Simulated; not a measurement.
Take the following structure.

```
CELL_PARAMETERS angstrom
3.42674 0.00000 0.00000
-1.71337 2.96764 0.00000
0.00000 0.00000 12.57873
ATOMIC_POSITIONS crystal
W 0.66667 0.33333 0.25000
W 0.33333 0.66667 0.75000
Se 0.33333 0.66667 0.37972
Se 0.66667 0.33333 0.87972
Se 0.33333 0.66667 0.12028
Se 0.66667 0.33333 0.62028
```

Give a crystallographic description of this input.

The formula is WSe$_{2}$. The symmetry is that of P6_3/mmc (No. 194), on a primitive hexagonal lattice. It adopts the structure known as 2H molybdenite (MoS₂) type. Cell content 2 W, 4 Se; Z = 2. The polyhedra are WSe6 trigonal prisms; they share edges. The neighbours of W are six Se in a trigonal prismatic arrangement at 2.56 Å. About every Se there are three W in a trigonal pyramidal arrangement at 2.56 Å. Not all metal-metal contacts are counted. The bonds build WSe2 layers parallel to (001).

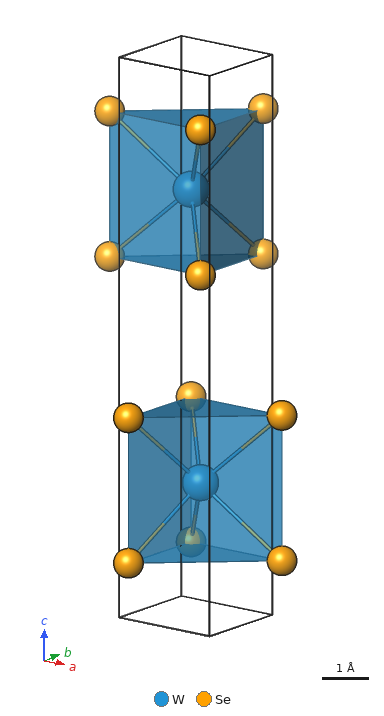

View slightly off an axis, drawn as a polyhedral model. The wireframe shows the conventional unit cell. A few atoms beyond the faces are included. Colours: tungsten blue, selenium orange.

The model was built from a structure listed in the Materials Project. It was relaxed with DFT PBE+D3(BJ), scalar-relativistic, plane waves, PAW under a constraint or pressure on the cell, so some stress remains.

At this level of theory the cell isn't at rest (stretched, at -6 GPa), so its distances can differ from those at equilibrium, the more so the softer the solid.

Timing: the PBE+D3(BJ) cell relaxation behind this (6 atoms in its input) took 91 s of wall time on one thread of Intel Xeon Platinum 8488C (Sapphire Rapids), with a peak memory of 0.59 GiB. Command: `dft run input.yaml --threads 1 --pin off --max-ram 2560MiB --backend cpu --events-out ev --progress --plain --runs-dir out`. The host was shared, and the program was a development build.
